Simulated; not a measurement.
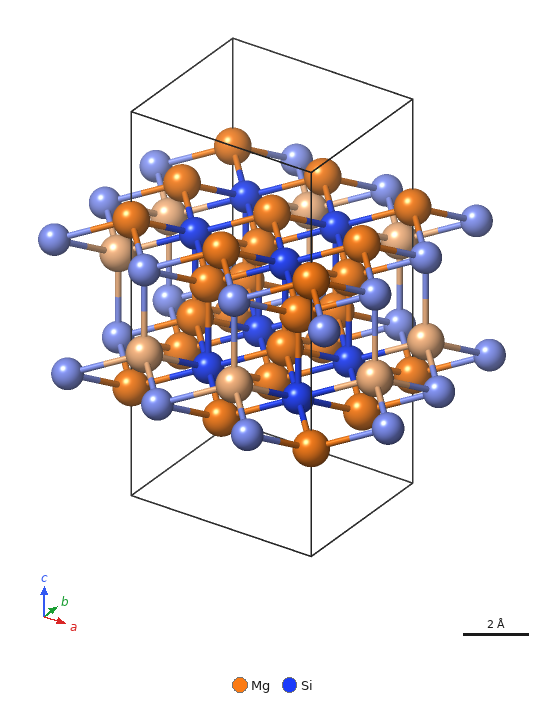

Fig. 1: The input geometry (ball-and-stick view of the cell of the calculation, with the vacuum cut short, seen slightly off an axis; neighbours outside the cell are drawn fainter). An atom can appear more than once, as a periodic image.

Geometry relaxation of Mg2Si (part 1 of 2)

The run: geometry relaxation of Mg2Si (slab, 24 atoms in the cell). Method and program: DFT PBE+D3(BJ), scalar-relativistic, plane waves, PAW, no spin polarisation.

The structure derives from an entry of the Crystallography Open Database. The input holds or restrains some coordinates. It belongs to a series of runs on one base structure; here: clean slab, lower planes held.

## The program's output
```
Engine: dft, x86_64-unknown-linux-gnu
Pseudopotentials: kind: paw
Pseudopotential: Mg, paw, valence charge 10, recommended cutoff 420 eV (normal), Mg.paw
Pseudopotential: Si, paw, valence charge 4, recommended cutoff 420 eV (normal), Si.paw
Functional definition: PBE
  parameter kappa = 0.804
  parameter beta = 0.06672455060314922
  exchange = pbe_x(kappa = kappa, mu = beta*pi^2/3)
  correlation = pbe_c(beta = beta)
Crystal: 24 atoms, lattice volume = 1461.132 Å³
Basis set: ecut = 420 eV, 28517 PW (Γ), exchange–correlation on 120×120×288 points (8 copies of the dense FFT grid, shifted against one another)
Bands: 120, of which v1, the nominal top of the filled ones, is band 96 counted from 1 (95 counted from 0)
Symmetry: 24 space group operations
k-points: 2 of 4
Non-local potential: Mg, projectors of the file, l = 0: 3, l = 1: 2, l = 2: 1
Non-local potential: Si, projectors of the file, l = 0: 2, l = 1: 2, l = 2: 2
PAW form: soft (Blöchl's): semilocal exchange-correlation on the pseudo side does not see the compensation charge
PAW one-centre angular grid: Mg, 110 points (default); XC on 64 Gauss nodes
PAW one-centre angular grid: Si, 110 points (default); XC on 64 Gauss nodes
Initial density: superposition of atomic densities (neutral atoms: chi_scale 0, normalization atom), corrected by the library's trained network
Initial wavefunctions: pseudopotential atomic-orbital guess
Functional: x = pbe(κ = 0.804, μ = 0.2195149727645171), c = pbe(β = 0.06672455060314922)
SCF iter   1: F=—  HF=-35869.938616 eV  |F-HF|=—  |Δ(HF+E_count)|=         —  Δρ=1.51e-3  dr2=7.45e-2  ethr=1.77e-3  p=-0.000 e·Å  D=-1.17e-14 V/Å  ΔV_dip=0.00 eV  dr2_dipole=5.03e-8  V_vac-E_F(+/−)=2.44/2.44 eV  ⟨swp⟩=8.5  Hψ=1181  notcnv=0  defer=3
efield: sawtooth ramp at fractional position 0.9800 (placed from the atoms, in the widest stretch of the axis that holds none; the zero of the levels goes with the place), width 0.0400; the density the first Hamiltonian is built on has a dipole p = -0.000 e·Å; the dipole correction subtracts the counter field D = -1.17e-14 V/Å, which shifts the + side's vacuum level by +0.00 eV against the − side's; the planar-averaged density in the ramp window peaks in size at 3.3e-5 e/Å³
preconditioner: auto → Resta (q_TF=auto, 1.945 Å⁻¹)  ε∞=2.8  [insulator: Δε(μ)=0.663 eV  Ē_g=5.759 eV  σ=0.050 eV  W_gap=1.00  n_scr=186 (ndim 8)  ℏωp=7.8 eV  f_vac=0.579  D(μ)=0.00/eV (n_scr^D=0)  ε∞_Penn≈2.8  vacuum switching on, ρ_ref=2.4e-3 e/Å³]
SCF iter   2: F=—  HF=-35869.940359 eV  |F-HF|=—  |Δ(HF+E_count)|=   1.74e-3  Δρ=7.94e-4  dr2=2.28e-2  ethr=3.88e-5  p=-0.000 e·Å  D=-2.07e-5 V/Å  ΔV_dip=0.00 eV  dr2_dipole=1.71e-7  V_vac-E_F(+/−)=2.50/2.50 eV  ⟨swp⟩=2.5  Hψ=362  notcnv=0  defer=28
SCF iter   3: F=—  HF=-35869.942152 eV  |F-HF|=—  |Δ(HF+E_count)|=   1.79e-3  Δρ=2.77e-4  dr2=9.97e-3  ethr=1.19e-5  p=0.001 e·Å  D=7.87e-5 V/Å  ΔV_dip=-0.00 eV  dr2_dipole=3.36e-6  V_vac-E_F(+/−)=2.48/2.48 eV  ⟨swp⟩=2.0  Hψ=296  notcnv=0  defer=28
SCF iter   4: F=—  HF=-35869.941692 eV  |F-HF|=—  |Δ(HF+E_count)|=   4.60e-4  Δρ=1.14e-4  dr2=4.36e-4  ethr=5.19e-6  p=-0.001 e·Å  D=-6.91e-5 V/Å  ΔV_dip=0.00 eV  dr2_dipole=2.92e-6  V_vac-E_F(+/−)=2.51/2.51 eV  ⟨swp⟩=2.0  Hψ=268  notcnv=0  defer=28
SCF iter   5: F=—  HF=-35869.941944 eV  |F-HF|=—  |Δ(HF+E_count)|=   2.52e-4  Δρ=4.00e-5  dr2=7.52e-5  ethr=2.27e-7  p=0.001 e·Å  D=1.51e-4 V/Å  ΔV_dip=-0.00 eV  dr2_dipole=1.33e-5  V_vac-E_F(+/−)=2.50/2.51 eV  ⟨swp⟩=2.0  Hψ=268  notcnv=0  defer=28
SCF iter   6: F=—  HF=-35869.942023 eV  |F-HF|=—  |Δ(HF+E_count)|=   7.95e-5  Δρ=2.45e-5  dr2=2.08e-4  ethr=1.17e-8  p=-0.004 e·Å  D=-4.36e-4 V/Å  ΔV_dip=0.01 eV  dr2_dipole=1.13e-4  V_vac-E_F(+/−)=2.51/2.50 eV  ⟨swp⟩=44.0  Hψ=2720  notcnv=0  recentre
SCF iter   7: F=-35869.942005 eV  HF=-35869.942003 eV  |F-HF|=2.35e-6  |Δ(HF+E_count)|=   2.08e-5  Δρ=8.24e-6  dr2=2.41e-6  ethr=1.17e-8  p=0.000 e·Å  D=2.06e-5 V/Å  ΔV_dip=-0.00 eV  dr2_dipole=2.90e-7  V_vac-E_F(+/−)=2.50/2.51 eV  ⟨swp⟩=20.5  Hψ=1868  notcnv=0
SCF 1 converged in 7 iterations: F = -35869.942005 eV  dr2 = 2.41e-6
  greatest PAW one-centre occupation: 1.000 electrons in one spin orbital (limit 2), on the Mg atom at site 15 (counted from 0), in its partial waves of l = 0
relax step   1: F+E_penalty+E_count = -35869.94200490 eV  Δ(F+E_penalty+E_count) = +0.000e0 eV  max|allowed force component| = 5.325e-1 eV/Å  Δτ_max = 0.0000 Å  (7 SCF iters, dr2 threshold 2.25e-5 eV, accepted)
Initial density: handed on by an earlier stage of this run
Initial wavefunctions: those handed on with the density
iter 1 solved again at ethr=5.30e-5 eV; its pass at ethr=3.10e-3 eV (dr2=1.02e-1 eV) is discarded
SCF iter   1: F=—  HF=-35870.136038 eV  |F-HF|=—  |Δ(HF+E_count)|=         —  Δρ=1.56e-3  dr2=9.74e-2  ethr=5.30e-5  p=0.000 e·Å  D=2.06e-5 V/Å  ΔV_dip=-0.00 eV  dr2_dipole=6.21e-3  V_vac-E_F(+/−)=2.59/2.60 eV  ⟨swp⟩=2.0  Hψ=831  notcnv=0  defer=33
efield: sawtooth ramp at fractional position 0.9800 (handed on by an earlier solve), width 0.0400; the density the first Hamiltonian is built on has a dipole p = 0.000 e·Å; the dipole correction subtracts the counter field D = 2.06e-5 V/Å, which shifts the + side's vacuum level by -0.00 eV against the − side's; the planar-averaged density in the ramp window peaks in size at 9.7e-7 e/Å³
preconditioner: auto → Resta (q_TF=auto, 1.945 Å⁻¹)  ε∞=2.8  [insulator: Δε(μ)=0.681 eV  Ē_g=5.822 eV  σ=0.050 eV  W_gap=1.00  n_scr=186 (ndim 8)  ℏωp=7.8 eV  f_vac=0.591  D(μ)=0.00/eV (n_scr^D=0)  ε∞_Penn≈2.8  vacuum switching on, ρ_ref=2.5e-3 e/Å³]
SCF iter   2: F=—  HF=-35870.136929 eV  |F-HF|=—  |Δ(HF+E_count)|=   8.91e-4  Δρ=8.44e-4  dr2=2.21e-2  ethr=5.07e-5  p=-0.063 e·Å  D=-7.80e-3 V/Å  ΔV_dip=0.17 eV  dr2_dipole=8.69e-4  V_vac-E_F(+/−)=2.79/2.62 eV  ⟨swp⟩=2.0  Hψ=270  notcnv=0  defer=33
SCF iter   3: F=—  HF=-35870.143321 eV  |F-HF|=—  |Δ(HF+E_count)|=   6.39e-3  Δρ=4.85e-4  dr2=1.37e-2  ethr=1.15e-5  p=-0.043 e·Å  D=-5.32e-3 V/Å  ΔV_dip=0.11 eV  dr2_dipole=6.58e-3  V_vac-E_F(+/−)=2.77/2.65 eV  ⟨swp⟩=2.0  Hψ=266  notcnv=0  defer=33
SCF iter   4: F=—  HF=-35870.147177 eV  |F-HF|=—  |Δ(HF+E_count)|=   3.86e-3  Δρ=2.33e-4  dr2=1.05e-2  ethr=7.14e-6  p=-0.109 e·Å  D=-1.35e-2 V/Å  ΔV_dip=0.29 eV  dr2_dipole=2.77e-3  V_vac-E_F(+/−)=2.89/2.60 eV  ⟨swp⟩=2.0  Hψ=294  notcnv=0  defer=33
SCF iter   5: F=—  HF=-35870.146756 eV  |F-HF|=—  |Δ(HF+E_count)|=   4.21e-4  Δρ=8.85e-5  dr2=2.43e-4  ethr=5.47e-6  p=-0.101 e·Å  D=-1.26e-2 V/Å  ΔV_dip=0.27 eV  dr2_dipole=3.08e-5  V_vac-E_F(+/−)=2.90/2.64 eV  ⟨swp⟩=2.0  Hψ=245  notcnv=0  defer=33
SCF iter   6: F=—  HF=-35870.146872 eV  |F-HF|=—  |Δ(HF+E_count)|=   1.16e-4  Δρ=2.81e-5  dr2=2.03e-5  ethr=1.27e-7  p=-0.110 e·Å  D=-1.36e-2 V/Å  ΔV_dip=0.29 eV  dr2_dipole=6.07e-7  V_vac-E_F(+/−)=2.93/2.63 eV  ⟨swp⟩=2.5  Hψ=290  notcnv=0  defer=33
SCF iter   7: F=-35870.146890 eV  HF=-35870.146889 eV  |F-HF|=6.49e-7  |Δ(HF+E_count)|=   1.72e-5  Δρ=5.84e-6  dr2=1.13e-6  ethr=9.23e-9  p=-0.111 e·Å  D=-1.38e-2 V/Å  ΔV_dip=0.29 eV  dr2_dipole=5.71e-9  V_vac-E_F(+/−)=2.93/2.64 eV  ⟨swp⟩=28.5  Hψ=2431  notcnv=0
SCF 2 converged in 7 iterations: F = -35870.146890 eV  dr2 = 1.13e-6
relax step   2: F+E_penalty+E_count = -35870.14689003 eV  Δ(F+E_penalty+E_count) = -2.049e-1 eV  max|allowed force component| = 2.466e-1 eV/Å  Δτ_max = 0.1949 Å  (7 SCF iters, dr2 threshold 1.77e-5 eV, accepted)
SCF iter   1: F=—  HF=-35870.173451 eV  |F-HF|=—  |Δ(HF+E_count)|=         —  Δρ=3.76e-4  dr2=1.74e-2  ethr=2.61e-5  p=-0.111 e·Å  D=-1.38e-2 V/Å  ΔV_dip=0.29 eV  dr2_dipole=6.19e-3  V_vac-E_F(+/−)=2.91/2.62 eV  ⟨swp⟩=4.0  Hψ=461  notcnv=0  defer=33
efield: sawtooth ramp at fractional position 0.9800 (handed on by an earlier solve), width 0.0400; the density the first Hamiltonian is built on has a dipole p = -0.111 e·Å; the dipole correction subtracts the counter field D = -1.38e-2 V/Å, which shifts the + side's vacuum level by +0.29 eV against the − side's; the planar-averaged density in the ramp window peaks in size at 9.7e-7 e/Å³
preconditioner: auto → Resta (q_TF=auto, 1.945 Å⁻¹)  ε∞=2.8  [insulator: Δε(μ)=0.687 eV  Ē_g=5.836 eV  σ=0.050 eV  W_gap=1.00  n_scr=186 (ndim 8)  ℏωp=7.8 eV  f_vac=0.586  D(μ)=0.00/eV (n_scr^D=0)  ε∞_Penn≈2.8  vacuum switching on, ρ_ref=2.5e-3 e/Å³]
SCF iter   2: F=—  HF=-35870.174255 eV  |F-HF|=—  |Δ(HF+E_count)|=   8.05e-4  Δρ=2.98e-4  dr2=1.98e-2  ethr=9.07e-6  p=-0.168 e·Å  D=-2.09e-2 V/Å  ΔV_dip=0.45 eV  dr2_dipole=1.14e-2  V_vac-E_F(+/−)=2.98/2.54 eV  ⟨swp⟩=2.0  Hψ=307  notcnv=0  defer=35
SCF iter   3: F=—  HF=-35870.171743 eV  |F-HF|=—  |Δ(HF+E_count)|=   2.51e-3  Δρ=1.78e-4  dr2=8.60e-4  ethr=9.07e-6  p=-0.131 e·Å  D=-1.62e-2 V/Å  ΔV_dip=0.35 eV  dr2_dipole=3.77e-7  V_vac-E_F(+/−)=2.93/2.58 eV  ⟨swp⟩=2.0  Hψ=234  notcnv=0  defer=35
SCF iter   4: F=—  HF=-35870.172425 eV  |F-HF|=—  |Δ(HF+E_count)|=   6.82e-4  Δρ=7.48e-5  dr2=1.57e-4  ethr=4.48e-7  p=-0.126 e·Å  D=-1.56e-2 V/Å  ΔV_dip=0.33 eV  dr2_dipole=8.46e-6  V_vac-E_F(+/−)=2.92/2.58 eV  ⟨swp⟩=2.0  Hψ=284  notcnv=0  defer=35
SCF iter   5: F=—  HF=-35870.172472 eV  |F-HF|=—  |Δ(HF+E_count)|=   4.66e-5  Δρ=9.95e-6  dr2=8.02e-6  ethr=8.16e-8  p=-0.120 e·Å  D=-1.48e-2 V/Å  ΔV_dip=0.32 eV  dr2_dipole=1.60e-7  V_vac-E_F(+/−)=2.90/2.58 eV  ⟨swp⟩=2.0  Hψ=267  notcnv=0  defer=35
SCF iter   6: F=-35870.172473 eV  HF=-35870.172473 eV  |F-HF|=1.49e-7  |Δ(HF+E_count)|=   1.13e-6  Δρ=4.85e-6  dr2=1.01e-6  ethr=1.98e-9  p=-0.119 e·Å  D=-1.47e-2 V/Å  ΔV_dip=0.32 eV  dr2_dipole=2.45e-10  V_vac-E_F(+/−)=2.90/2.58 eV  ⟨swp⟩=24.5  Hψ=2332  notcnv=0
SCF 3 converged in 6 iterations: F = -35870.172473 eV  dr2 = 1.01e-6
relax step   3: F+E_penalty+E_count = -35870.17247292 eV  Δ(F+E_penalty+E_count) = -2.558e-2 eV  max|allowed force component| = 1.726e-2 eV/Å  Δτ_max = 0.0351 Å  (6 SCF iters, dr2 threshold 3.80e-6 eV, accepted)
iter 1 solved again at ethr=4.88e-10 eV; its pass at ethr=3.10e-3 eV (dr2=9.38e-7 eV) is discarded
SCF iter   1: F=—  HF=-35870.172155 eV  |F-HF|=—  |Δ(HF+E_count)|=         —  Δρ=4.96e-6  dr2=9.36e-7  ethr=4.88e-10  p=-0.119 e·Å  D=-1.47e-2 V/Å  ΔV_dip=0.32 eV  dr2_dipole=1.41e-10  V_vac-E_F(+/−)=2.90/2.58 eV  ⟨swp⟩=1.0  Hψ=568  notcnv=0
efield: sawtooth ramp at fractional position 0.9800 (handed on by an earlier solve), width 0.0400; the density the first Hamiltonian is built on has a dipole p = -0.119 e·Å; the dipole correction subtracts the counter field D = -1.47e-2 V/Å, which shifts the + side's vacuum level by +0.32 eV against the − side's; the planar-averaged density in the ramp window peaks in size at 9.7e-7 e/Å³
preconditioner: auto → Resta (q_TF=auto, 1.945 Å⁻¹)  ε∞=2.8  [insulator: Δε(μ)=0.696 eV  Ē_g=5.828 eV  σ=0.050 eV  W_gap=1.00  n_scr=186 (ndim 8)  ℏωp=7.8 eV  f_vac=0.586  D(μ)=0.00/eV (n_scr^D=0)  ε∞_Penn≈2.8  vacuum switching on, ρ_ref=2.5e-3 e/Å³]
SCF iter   2: F=—  HF=-35870.172473 eV  |F-HF|=—  |Δ(HF+E_count)|=   3.18e-4  Δρ=2.77e-6  dr2=2.32e-7  ethr=4.87e-10  p=-0.119 e·Å  D=-1.47e-2 V/Å  ΔV_dip=0.32 eV  dr2_dipole=3.02e-8  V_vac-E_F(+/−)=2.90/2.58 eV  ⟨swp⟩=2.0  Hψ=383  notcnv=0
SCF iter   3: F=—  HF=-35870.172473 eV  |F-HF|=—  |Δ(HF+E_count)|=   1.98e-7  Δρ=1.67e-6  dr2=1.52e-7  ethr=5.21e-11  p=-0.119 e·Å  D=-1.47e-2 V/Å  ΔV_dip=0.31 eV  dr2_dipole=1.18e-8  V_vac-E_F(+/−)=2.90/2.58 eV  ⟨swp⟩=13.5  Hψ=1395  notcnv=0
SCF iter   4: F=—  HF=-35870.172473 eV  |F-HF|=—  |Δ(HF+E_count)|=   1.40e-7  Δρ=1.07e-6  dr2=3.50e-7  ethr=5.21e-11  p=-0.119 e·Å  D=-1.47e-2 V/Å  ΔV_dip=0.32 eV  dr2_dipole=1.84e-7  V_vac-E_F(+/−)=2.90/2.58 eV  ⟨swp⟩=14.0  Hψ=1443  notcnv=0  recentre
SCF iter   5: F=-35870.172473 eV  HF=-35870.172473 eV  |F-HF|=3.42e-10  |Δ(HF+E_count)|=   3.98e-8  Δρ=2.78e-7  dr2=1.56e-9  ethr=5.21e-11  p=-0.119 e·Å  D=-1.47e-2 V/Å  ΔV_dip=0.31 eV  dr2_dipole=1.31e-11  V_vac-E_F(+/−)=2.90/2.58 eV  ⟨swp⟩=10.0  Hψ=1321  notcnv=0
SCF 4 converged in 5 iterations: F = -35870.172473 eV  dr2 = 1.56e-9
relax step   4: F+E_penalty+E_count = -35870.17247335 eV  Δ(F+E_penalty+E_count) = -4.346e-7 eV  max|allowed force component| = 1.751e-2 eV/Å  Δτ_max = 0.0000 Å  (5 SCF iters, accepted)
```

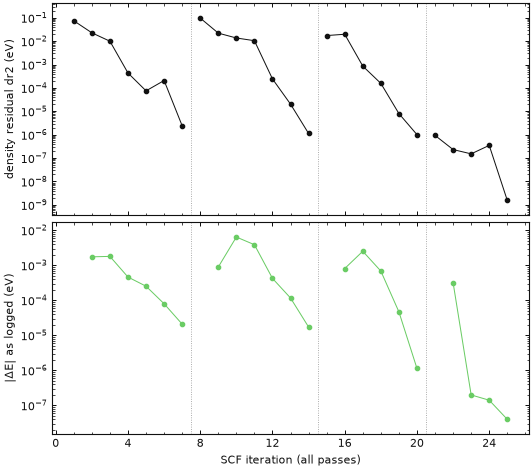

Fig. 2: Convergence of the self-consistent field: density residual dr2 and size of the energy change against the SCF iteration. The dotted lines part the SCF passes of the relaxation: geometry steps, rejected trials and re-solves on a re-selected basis. The passes take 7, 7, 6 and 5 iterations.

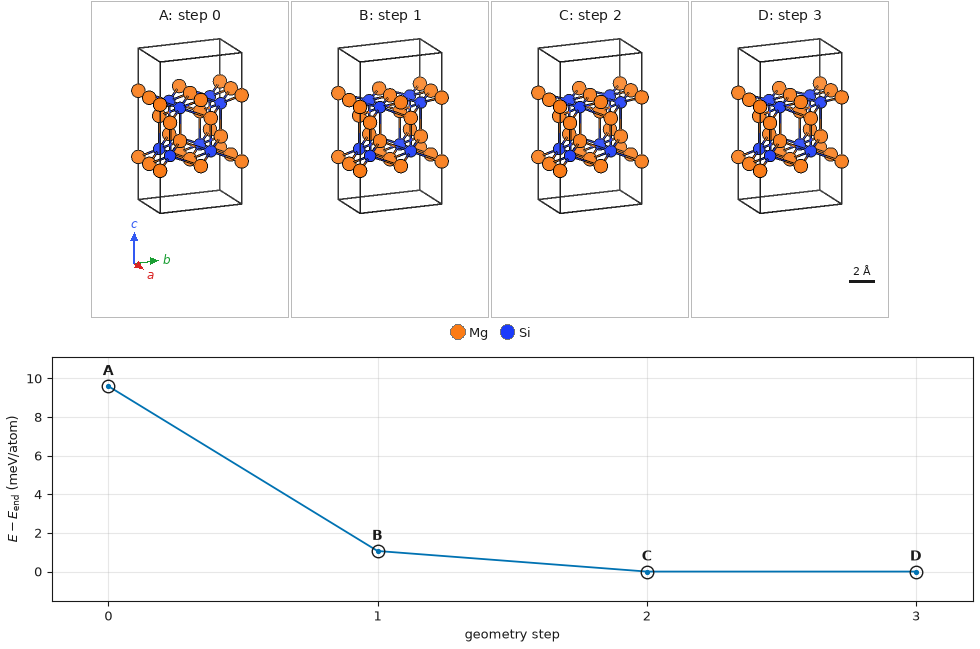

Fig. 3: Frames of the restrained relaxation (ball-and-stick view of the cell of the calculation, with the vacuum cut short (origin shifted), seen slightly off an axis) above the curves, on which the letters mark them (the first geometry is step 0 here and step 1 in the log).

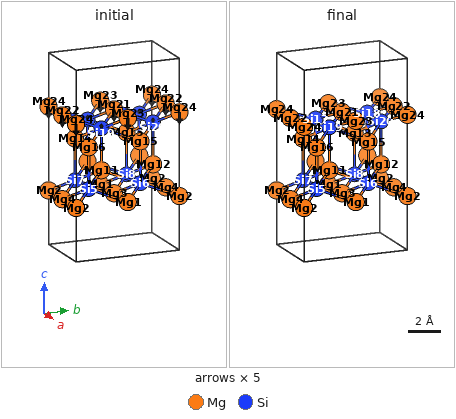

Fig. 4: Before (left) and after (right) the restrained relaxation, at one scale (ball-and-stick view of the cell of the calculation, with the vacuum cut short (origin shifted), seen slightly off an axis). The black arrows give the displacements, magnified 5 times. The largest moves, 0.17 Å, are those of Mg21, Mg22, Mg23 and Mg24. By element the largest moves are Mg 0.17 Å, Si 0.07 Å. The lattice vectors keep their values. Among the contacts that change: Si17–Mg21 2.717 → 2.648 Å, Mg10–Si18 2.717 → 2.783 Å, Mg13–Si17 2.717 → 2.745 Å, Si5–Mg16 2.717 → 2.701 Å. Among the angles that change: Si17–Mg21–Si19 109.5° → 113.8°. Over 3 geometry steps the energy falls by 9.6 meV per atom. The largest force component left free by the constraints goes from 0.53 to 0.018 eV/Å. (Atoms are counted from 1 in the order of the input.)

```
SCF converged after 5 iterations
Free energy (F): -35870.172473 eV
Harris-Foulkes:  -35870.172473 eV  (|F-HF|=3.42e-10)
Internal energy: -35870.172473 eV  (E = F + TS)
E sigma→0 (E₀):  -35870.172473 eV
Fermi energy:    0.412650 eV
Dipole field:    D = -0.014677 V/Å  (p = -0.118511 e·Å, saw-weighted, corrected)
Work function:   Φ+ = 2.8985 eV   Φ− = 2.5839 eV
Levels:          The Fermi level and band energies are counted from a zero that moves with the ramp; work functions are not
--- Per-component energies (eV) ---
  E_band       = -6748.550215
  E_kinetic    = 1520.086761
  E_local      = -107737.222454  (includes V_loc(G=0)·N_el)
  E_nonlocal   = 1736.723518
  E_hartree    = 49580.855961
  E_xc         = -895.989015
  E_vxc        = -960.112182  (∫ρ·V_xc dr)
  E_paw        = -8781.485033  (= ΣΔE_a)
  E_vpaw       = -469.639751  (= ΣTr[D̂ρ^β])
  E_aug_tail   = 0.000022  (compensation charges beyond the density's cutoff)
  E_efield     = 0.000870  (sawtooth field / dipole correction)
  E_vefield    = -0.089084  (∫n·V_field dr)
  E_ewald      = 28712.053413
  E_disp       = -5.196517  (pairwise vdW)
  E_smearing   = -0.000000  (= −TS)
  E_closure    = 0.000000  (closes the sum)
  Σ components = -35870.172473   (vs F -35870.172473, Δ=0.00e0)
--- Forces (eV/Å), atoms counted from 1 ---
  atom   1  Mg     0.00000000     0.00000000     0.50866076
  atom   2  Mg    -0.00000000     0.00000000     0.50866076
  atom   3  Mg    -0.00000000    -0.00000000     0.50866076
  atom   4  Mg    -0.00000000    -0.00000000     0.50866076
  atom   5  Si     0.00000000    -0.00000000    -0.55184633
  atom   6  Si     0.00000000    -0.00000000    -0.55184633
  atom   7  Si     0.00000000    -0.00000000    -0.55184633
  atom   8  Si     0.00000000     0.00000000    -0.55184633
  atom   9  Mg     0.00000000    -0.00000000     0.05167353
  atom  10  Mg     0.00000000    -0.00000000     0.05167353
  atom  11  Mg     0.00000000    -0.00000000     0.05167353
  atom  12  Mg    -0.00000000    -0.00000000     0.05167353
  atom  13  Mg    -0.00000000     0.00000000     0.00164524
  atom  14  Mg    -0.00000000     0.00000000     0.00164524
  atom  15  Mg    -0.00000000     0.00000000     0.00164524
  atom  16  Mg     0.00000000     0.00000000     0.00164524
  atom  17  Si    -0.00000000     0.00000000    -0.01751362
  atom  18  Si    -0.00000000     0.00000000    -0.01751362
  atom  19  Si    -0.00000000     0.00000000    -0.01751362
  atom  20  Si    -0.00000000     0.00000000    -0.01751362
  atom  21  Mg     0.00000000    -0.00000000     0.00738033
  atom  22  Mg     0.00000000    -0.00000000     0.00738033
  atom  23  Mg     0.00000000    -0.00000000     0.00738033
  atom  24  Mg     0.00000000    -0.00000000     0.00738033
  max |Σ_I F_I| component: 3.76e-7 eV/Å
--- Band table (eV) ---
```

Time and hardware: a run of the PBE+D3(BJ) relaxation behind this (24 atoms in its input) took 35 s of wall time on 4 threads of Arm Neoverse V1, with a peak memory of 1.9 GiB. Command: `dft run input.yaml --threads 4 --pin off --max-ram 12288MiB --backend cpu --events-out ev --progress --plain --runs-dir out`. The host was shared, so the time is rough. The program was a development build.
